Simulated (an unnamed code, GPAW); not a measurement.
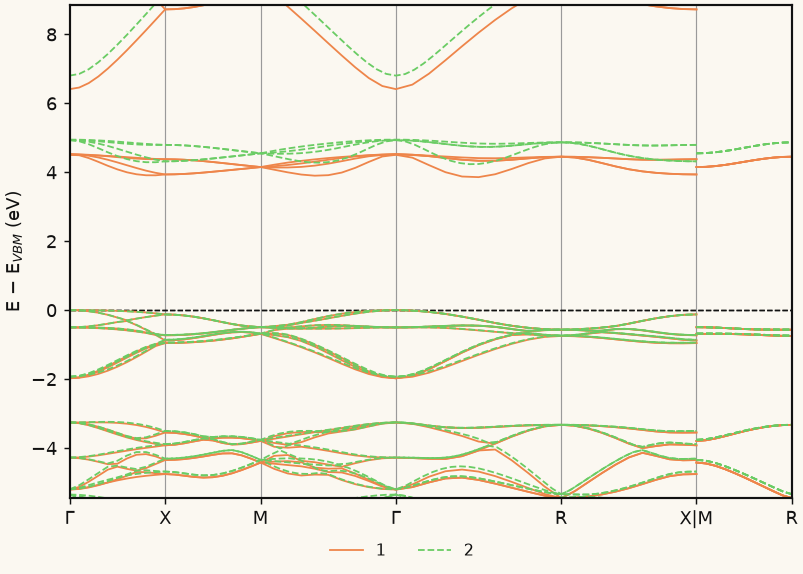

Band structures of MgO₂, space group Pa-3 (No. 205), 12 atoms in the cell (cubic a = 4.829 Å), by two methods on the same cell. Each is counted from its own valence-band top.

> Which curve is which? The methods: PBEsol (unnamed code), TPSS (GPAW).

1 is PBEsol (unnamed code); 2 is TPSS (GPAW). PBEsol (unnamed code) gives a gap of 3.86 eV along the path and TPSS (GPAW) gives a gap of 4.24 eV along the path.

Settings. PBEsol (unnamed code): unnamed-code PAW, no spin polarisation, no spin-orbit coupling, 6×6×6 k mesh, 420 eV cutoff, Fermi-Dirac smearing of 0.05 eV (unnamed code). TPSS (GPAW): GPAW PAW data sets (gpaw-data 1.2.1), no spin polarisation, no spin-orbit coupling, 4×4×4 k mesh, 800 eV cutoff, Fermi-Dirac smearing of 0.05 eV (GPAW).

The two runs differ in program as well. The cell is at 0 GPa in PBEsol (unnamed code) and 5 GPa in TPSS (GPAW). The PAW data sets were made with another functional. LDA, GGA and most meta-GGA functionals understate gaps. The cell is a database's computed one. TPSS (GPAW): the k mesh is coarse.

Wall time with 12 atoms in the input: PBEsol band structure in the unnamed code, 13 s on 2 threads of Intel Xeon at 2.8 GHz (Skylake/Cascade Lake). The hosts were shared with other jobs. The unnamed code was a development build.
